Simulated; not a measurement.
## Run report: TaSi2, geometry relaxation (part 2 of 2)

Continued. System: TaSi2 (slab, 15 atoms in the cell). Method: DFT PBE, scalar-relativistic, plane waves, PAW, no spin polarisation; cutoff 420 eV, 6×6×1 k-mesh, Gaussian smearing of 0.1 eV. The structure derives from an entry of the Crystallography Open Database. The input holds or restrains some coordinates. It belongs to a series of runs on one base structure; here: clean surface, atoms relaxed.

Geometry of the input (Å; fractional positions):
```
4.7800  0.0000  0.0000
-2.3900  4.1396  0.0000
0.0000  0.0000  28.7520
Ta 0.5000  0.5000  0.3478
Si 0.1666  0.8334  0.3478
Si 0.8334  0.1666  0.3478
Ta -0.0000  0.5000  0.4239
Si 0.6667  0.8334  0.4239
Si 0.3333  0.1666  0.4239
Ta 0.5000  0.0000  0.5000
Si 0.8333  0.6667  0.5000
Si 0.1666  0.3333  0.5000
Ta 0.5000  0.5000  0.5761
Si 0.1666  0.8334  0.5761
Si 0.8334  0.1666  0.5761
Ta -0.0000  0.5000  0.6522
Si 0.6667  0.8334  0.6522
Si 0.3333  0.1666  0.6522
```

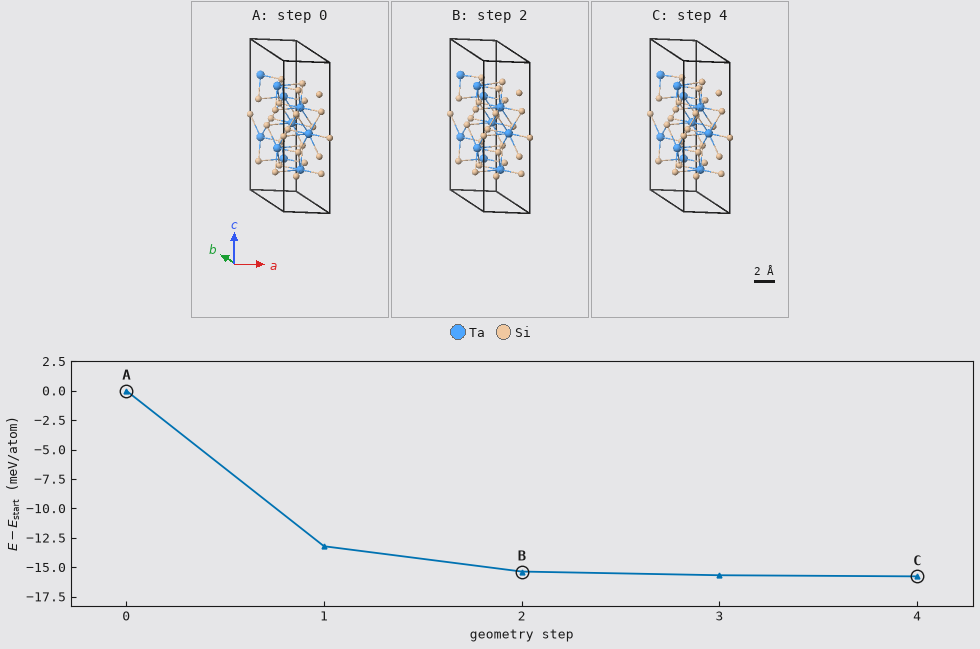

Fig. 1: Frames of the restrained relaxation (ball-and-stick view of the 1 × 2 repeat of the cell, with the vacuum cut short (origin shifted), seen slightly off an axis) above the curves, on which the letters mark them (the first geometry is step 0 here and step 1 in the log).

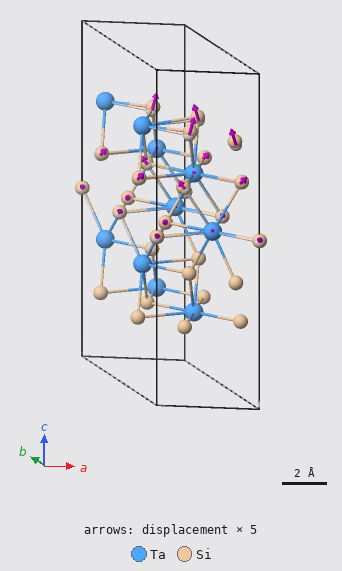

Fig. 2: Start (faint) and end (solid) with the displacements as pink arrows, magnified 5 times (ball-and-stick view of the 1 × 2 repeat of the cell, with the vacuum cut short (origin shifted), seen slightly off an axis). The largest moves, 0.18 Å, are those of Si14 and Si15. By element the largest moves are Si 0.18 Å, Ta 0.04 Å. The lattice vectors keep their values. Among the contacts that change: Ta10–Si14 2.587 → 2.682 Å, Ta10–Si11 2.760 → 2.835 Å, Ta7–Si8 2.760 → 2.821 Å, Ta7–Si11 2.587 → 2.641 Å. Among the angles that change: Ta10–Si14–Ta13 122.2° → 116.3°, Ta7–Si11–Ta13 149.1° → 145.6°, Ta10–Si11–Ta10 120.0° → 122.7°. The energy falls by 15.8 meV per atom in 4 geometry steps. The largest force component left free by the constraints goes from 0.94 to 0.028 eV/Å. (Atoms are counted from 1 in the order of the input.)

```
SCF converged after 7 iterations
Free energy (F): -56020.628865 eV
Harris-Foulkes:  -56020.628865 eV  (|F-HF|=2.72e-8)
Internal energy: -56020.572199 eV  (E = F + TS)
E sigma→0 (E₀):  -56020.600532 eV
Entropy (-TS):   -0.056666 eV (-3.778 meV/atom)
Fermi energy:    3.269714 eV
Dipole field:    D = -0.005431 V/Å  (p = -0.017075 e·Å, saw-weighted, corrected)
Work function:   Φ+ = 4.1887 eV   Φ− = 4.0325 eV
Levels:          The Fermi level and band energies are counted from a zero that moves with the ramp; work functions are not
--- Per-component energies (eV) ---
  E_band       = -1651.814209
  E_kinetic    = 2249.741401
  E_local      = -96818.582352  (includes V_loc(G=0)·N_el)
  E_nonlocal   = 325.584538
  E_hartree    = 47340.858164
  E_xc         = -1652.758591
  E_vxc        = -1499.418680  (∫ρ·V_xc dr)
  E_paw        = -47110.337392  (= ΣΔE_a)
  E_vpaw       = -590.877638  (= ΣTr[D̂ρ^β])
  E_aug_tail   = 0.000842  (compensation charges beyond the density's cutoff)
  E_efield     = 0.000046  (sawtooth field / dipole correction)
  E_vefield    = 0.016122  (∫n·V_field dr)
  E_ewald      = 39644.921145
  E_smearing   = -0.056666  (= −TS)
  E_closure    = 0.000000  (closes the sum)
  Σ components = -56020.628865   (vs F -56020.628865, Δ=0.00e0)
--- Forces (eV/Å), atoms counted from 1 ---
  atom   1  Ta     0.00000000     0.00000000     0.96027920
  atom   2  Si     0.02736594     0.02196879    -0.73285794
  atom   3  Si    -0.02736594    -0.02196879    -0.73285794
  atom   4  Ta     0.00000000     0.00000000     0.82982834
  atom   5  Si     0.58513734     0.03556381    -0.16897505
  atom   6  Si    -0.58513734    -0.03556381    -0.16897505
  atom   7  Ta    -0.00000000     0.00000000    -0.00075620
  atom   8  Si    -0.00300764     0.00860185     0.00881792
  atom   9  Si     0.00300764    -0.00860185     0.00881792
  atom  10  Ta    -0.00000000     0.00000000    -0.01366556
  atom  11  Si    -0.00092579    -0.01214309     0.01899757
  atom  12  Si     0.00092579     0.01214309     0.01899757
  atom  13  Ta    -0.00000000     0.00000000    -0.02815377
  atom  14  Si     0.00074442     0.00895363     0.00025906
  atom  15  Si    -0.00074442    -0.00895363     0.00025906
  max |Σ_I F_I| component: 1.51e-5 eV/Å
--- Band table (eV; the first three rows and the last of 20) ---
  k-point 0: bands = ["-64.6220", "-64.4228", "-64.3545", "-64.3223", "-64.2856", "-31.3682", "-31.1777", "-31.0971", "-31.0788", "-31.0519", "-30.9930", "-30.9618", "-30.9461", "-30.9130", "-30.9084", "-30.8729", "-30.8682", "-30.8451", "-30.8362", "-30.8079", "-9.5699", "-8.6893", "-7.4817", "-6.1773", "-5.0723", "-2.7711", "-2.7419", "-2.3873", "-2.2721", "-2.1972", "-2.1304", "-1.7201", "-1.5910", "-1.1460", "-1.1155", "-0.9911", "-0.9387", "-0.8412", "-0.2700", "-0.2277", "0.4495", "0.9093", "0.9946", "1.1143", "1.1763", "1.2777", "1.3344", "1.4750", "1.6530", "1.7777", "3.0740", "3.3338", "3.4123", "3.6466", "3.9422", "3.9559", "4.0601", "4.3830", "4.5689", "6.3559", "6.4267", "6.5218", "6.7799", "6.8397", "6.9947", "7.1229", "7.1943", "7.2111"]
  k-point 1: bands = ["-64.6219", "-64.4228", "-64.3542", "-64.3225", "-64.2857", "-31.3680", "-31.1775", "-31.0989", "-31.0801", "-31.0583", "-30.9938", "-30.9648", "-30.9512", "-30.9167", "-30.9023", "-30.8728", "-30.8626", "-30.8460", "-30.8338", "-30.8087", "-9.3058", "-8.4329", "-7.2531", "-5.9657", "-4.9325", "-4.3140", "-3.5299", "-3.0410", "-2.7992", "-2.6161", "-2.0579", "-1.9301", "-1.5030", "-0.8429", "-0.8079", "-0.2195", "0.0161", "0.1005", "0.2657", "0.3188", "0.4695", "0.5372", "0.8302", "1.0721", "1.2158", "1.2838", "1.3463", "1.4319", "1.7168", "2.0968", "2.8541", "3.0337", "3.1986", "3.2980", "3.4891", "3.5037", "3.7972", "4.3062", "4.4896", "5.8026", "5.9492", "6.1472", "6.4673", "6.6993", "6.8477", "6.8907", "7.0274", "7.2911"]
  k-point 2: bands = ["-64.6219", "-64.4227", "-64.3536", "-64.3229", "-64.2858", "-31.3677", "-31.1773", "-31.1034", "-31.0834", "-31.0682", "-30.9979", "-30.9687", "-30.9573", "-30.9236", "-30.8955", "-30.8709", "-30.8561", "-30.8468", "-30.8270", "-30.8110", "-8.5573", "-7.7185", "-6.6549", "-5.8879", "-5.4466", "-4.8560", "-4.6282", "-3.9320", "-3.6967", "-3.3908", "-1.9078", "-1.7064", "-1.3812", "-0.8971", "-0.8778", "-0.8287", "-0.3165", "0.1764", "0.4467", "0.6371", "0.8667", "1.1342", "1.2042", "1.2742", "1.3678", "1.6550", "1.7155", "1.8657", "2.2301", "2.6246", "2.7784", "2.8413", "3.1229", "3.2320", "3.4989", "3.6838", "3.9922", "4.2889", "4.5446", "5.1542", "5.5238", "5.8957", "5.9354", "6.1894", "6.2416", "6.8614", "6.9186", "7.1436"]
  k-point 19: bands = ["-64.6218", "-64.4224", "-64.3536", "-64.3235", "-64.2857", "-31.3732", "-31.1888", "-31.1099", "-31.0874", "-31.0556", "-31.0253", "-30.9679", "-30.9228", "-30.9043", "-30.8949", "-30.8783", "-30.8629", "-30.8519", "-30.8459", "-30.7943", "-7.6752", "-7.0360", "-6.8002", "-6.5120", "-5.6444", "-5.4093", "-4.6631", "-4.4168", "-3.5923", "-3.3430", "-2.0000", "-1.7201", "-1.3685", "-1.2668", "-0.9431", "-0.8734", "-0.3203", "0.0903", "0.3480", "0.6648", "0.7455", "0.7944", "1.0819", "1.1926", "1.4368", "1.7195", "1.8798", "2.0369", "2.0579", "2.1994", "2.5081", "2.9847", "3.2043", "3.4125", "4.3274", "4.4287", "4.6645", "4.7537", "5.4461", "5.6108", "5.6224", "5.6335", "6.1014", "6.4524", "6.5534", "6.7019", "6.8879", "7.1006"]
--- Relaxed structure (5 steps of the walk, 5 accepted, 0 SCFs on fresh bases) ---
  F+E_penalty+E_count = -56020.62886542 eV   max|allowed force component| = 2.815e-2 eV/Å
  atoms:
    - { symbol: Ta, position: [0.49999999999999994, 0.49999999999999994, 0.3478018888] }
    - { symbol: Si, position: [0.16664999999999996, 0.8333499999999999, 0.3478018888] }
    - { symbol: Si, position: [0.8333499999999999, 0.16664999999999996, 0.3478018888] }
    - { symbol: Ta, position: [0.0, 0.49999999999999994, 0.4239009444] }
    - { symbol: Si, position: [0.6666999999999998, 0.8333499999999999, 0.4239009444] }
    - { symbol: Si, position: [0.33329999999999993, 0.16664999999999996, 0.4239009444] }
    - { symbol: Ta, position: [0.49999999999999994, 0.0, 0.501233878278303] }
    - { symbol: Si, position: [0.842359492990637, 0.6814755710884377, 0.5008331993736775] }
    - { symbol: Si, position: [0.15764050700936288, 0.3185244289115621, 0.5008331993736775] }
    - { symbol: Ta, position: [0.49999999999999994, 0.49999999999999994, 0.5771796787695745] }
    - { symbol: Si, position: [0.1574690994267049, 0.8421318003083914, 0.5786849996497492] }
    - { symbol: Si, position: [0.842530900573295, 0.15786819969160848, 0.5786849996497492] }
    - { symbol: Ta, position: [0.0, 0.49999999999999994, 0.6520584355805568] }
    - { symbol: Si, position: [0.6529691762051366, 0.8224338832701846, 0.6580765407289719] }
    - { symbol: Si, position: [0.3470308237948631, 0.17756611672981518, 0.6580765407289719] }
```

## Trajectory as extended XYZ (Å, eV, eV/Å), 5 frames, from step=1 to step=5
```
15
Lattice="4.7800 0.0000 0.0000 -2.3900 4.1396 0.0000 0.0000 0.0000 28.7520" Properties=species:S:1:pos:R:3:forces:R:3 step=1 energy=-56020.39220
Ta    1.1950    2.0698   10.0000    0.0000   0.0000   0.9449
Si   -1.1951    3.4497   10.0000    0.0352   0.0526  -0.7667
Si    3.5851    0.6899   10.0000   -0.0352  -0.0526  -0.7667
Ta   -1.1950    2.0698   12.1880    0.0000   0.0000   0.5841
Si    1.1951    3.4497   12.1880    0.7107   0.0514  -0.3364
Si    1.1949    0.6899   12.1880   -0.7107  -0.0514  -0.3364
Ta    2.3900    0.0000   14.3760    0.0000   0.0000   0.0000
Si    2.3900    2.7599   14.3760    0.0000   0.6561   0.0000
Si    0.0000    1.3797   14.3760    0.0000  -0.6561   0.0000
Ta    1.1950    2.0698   16.5640    0.0000   0.0000  -0.5841
Si   -1.1951    3.4497   16.5640   -0.7107   0.0514   0.3364
Si    3.5851    0.6899   16.5640    0.7107  -0.0514   0.3364
Ta   -1.1950    2.0698   18.7520    0.0000   0.0000  -0.9449
Si    1.1951    3.4497   18.7520   -0.0352   0.0526   0.7667
Si    1.1949    0.6899   18.7520    0.0352  -0.0526   0.7667
15
Lattice="4.7800 0.0000 0.0000 -2.3900 4.1396 0.0000 0.0000 0.0000 28.7520" Properties=species:S:1:pos:R:3:forces:R:3 step=2 energy=-56020.59045
Ta    1.1950    2.0698   10.0000    0.0000   0.0000   0.9688
Si   -1.1951    3.4497   10.0000    0.0261   0.0290  -0.7246
Si    3.5851    0.6899   10.0000   -0.0261  -0.0290  -0.7246
Ta   -1.1950    2.0698   12.1880    0.0000   0.0000   0.8674
Si    1.1951    3.4497   12.1880    0.5588   0.0662  -0.1213
Si    1.1949    0.6899   12.1880   -0.5588  -0.0662  -0.1213
Ta    2.3900    0.0000   14.4246    0.0000   0.0000  -0.2420
Si    2.3895    2.8238   14.4041    0.1091  -0.0392   0.0202
Si    0.0005    1.3158   14.4041   -0.1091   0.0392   0.0202
Ta    1.1950    2.0698   16.6114    0.0000   0.0000   0.0146
Si   -1.2625    3.4937   16.6459    0.0434   0.1049  -0.2899
Si    3.6525    0.6459   16.6459   -0.0434  -0.1049  -0.2899
Ta   -1.1950    2.0698   18.6894    0.0000   0.0000   0.8730
Si    1.1934    3.4439   18.9364   -0.0951  -0.0635  -0.1250
Si    1.1966    0.6957   18.9364    0.0951   0.0635  -0.1250
15
Lattice="4.7800 0.0000 0.0000 -2.3900 4.1396 0.0000 0.0000 0.0000 28.7520" Properties=species:S:1:pos:R:3:forces:R:3 step=3 energy=-56020.62271
Ta    1.1950    2.0698   10.0000    0.0000   0.0000   0.9619
Si   -1.1951    3.4497   10.0000    0.0271   0.0296  -0.7314
Si    3.5851    0.6899   10.0000   -0.0271  -0.0296  -0.7314
Ta   -1.1950    2.0698   12.1880    0.0000   0.0000   0.8367
Si    1.1951    3.4497   12.1880    0.5865   0.0384  -0.1699
Si    1.1949    0.6899   12.1880   -0.5865  -0.0384  -0.1699
Ta    2.3900    0.0000   14.4104    0.0000   0.0000   0.0483
Si    2.3969    2.8208   14.4021    0.0027   0.0099   0.0231
Si   -0.0069    1.3188   14.4021   -0.0027  -0.0099   0.0231
Ta    1.1950    2.0698   16.6029    0.0000   0.0000   0.0110
Si   -1.2565    3.4852   16.6427   -0.0187   0.0284  -0.0782
Si    3.6465    0.6544   16.6427    0.0187  -0.0284  -0.0782
Ta   -1.1950    2.0698   18.7438    0.0000   0.0000   0.0665
Si    1.1851    3.4389   18.9189   -0.0716  -0.1031  -0.0056
Si    1.2049    0.7007   18.9189    0.0716   0.1031  -0.0056
15
Lattice="4.7800 0.0000 0.0000 -2.3900 4.1396 0.0000 0.0000 0.0000 28.7520" Properties=species:S:1:pos:R:3:forces:R:3 step=4 energy=-56020.62742
Ta    1.1950    2.0698   10.0000    0.0000   0.0000   0.9596
Si   -1.1951    3.4497   10.0000    0.0271   0.0249  -0.7323
Si    3.5851    0.6899   10.0000   -0.0271  -0.0249  -0.7323
Ta   -1.1950    2.0698   12.1880    0.0000   0.0000   0.8241
Si    1.1951    3.4497   12.1880    0.5865   0.0373  -0.1570
Si    1.1949    0.6899   12.1880   -0.5865  -0.0373  -0.1570
Ta    2.3900    0.0000   14.4121    0.0000   0.0000   0.0002
Si    2.4015    2.8201   14.4022   -0.0411   0.0074   0.0071
Si   -0.0115    1.3195   14.4022    0.0411  -0.0074   0.0071
Ta    1.1950    2.0698   16.5991    0.0000   0.0000  -0.0418
Si   -1.2637    3.4905   16.6400    0.0417  -0.0288  -0.0306
Si    3.6537    0.6491   16.6400   -0.0417   0.0288  -0.0306
Ta   -1.1950    2.0698   18.7405    0.0000   0.0000   0.0648
Si    1.1671    3.4169   18.9177   -0.0351  -0.0275   0.0093
Si    1.2229    0.7227   18.9177    0.0351   0.0275   0.0093
15
Lattice="4.7800 0.0000 0.0000 -2.3900 4.1396 0.0000 0.0000 0.0000 28.7520" Properties=species:S:1:pos:R:3:forces:R:3 step=5 energy=-56020.62886
Ta    1.1950    2.0698   10.0000    0.0000   0.0000   0.9603
Si   -1.1951    3.4497   10.0000    0.0274   0.0220  -0.7329
Si    3.5851    0.6899   10.0000   -0.0274  -0.0220  -0.7329
Ta   -1.1950    2.0698   12.1880    0.0000   0.0000   0.8298
Si    1.1951    3.4497   12.1880    0.5851   0.0356  -0.1690
Si    1.1949    0.6899   12.1880   -0.5851  -0.0356  -0.1690
Ta    2.3900    0.0000   14.4115    0.0000   0.0000  -0.0008
Si    2.3978    2.8210   14.4000   -0.0030   0.0086   0.0088
Si   -0.0078    1.3186   14.4000    0.0030  -0.0086   0.0088
Ta    1.1950    2.0698   16.5951    0.0000   0.0000  -0.0137
Si   -1.2600    3.4861   16.6384   -0.0009  -0.0121   0.0190
Si    3.6500    0.6535   16.6384    0.0009   0.0121   0.0190
Ta   -1.1950    2.0698   18.7480    0.0000   0.0000  -0.0282
Si    1.1556    3.4045   18.9210    0.0007   0.0090   0.0003
Si    1.2344    0.7351   18.9210   -0.0007  -0.0090   0.0003
```

Cost: the PBE relaxation behind this (15 atoms in its input) took 67 s on 2 threads of AMD EPYC 9R45 (Zen 5), with a peak memory of 1.2 GiB. Command: `dft run input.yaml --threads 2 --pin off --max-ram 4423MiB --backend cpu --events-out ev --progress --plain --runs-dir out`. The host was shared with other jobs. The program was a development build.
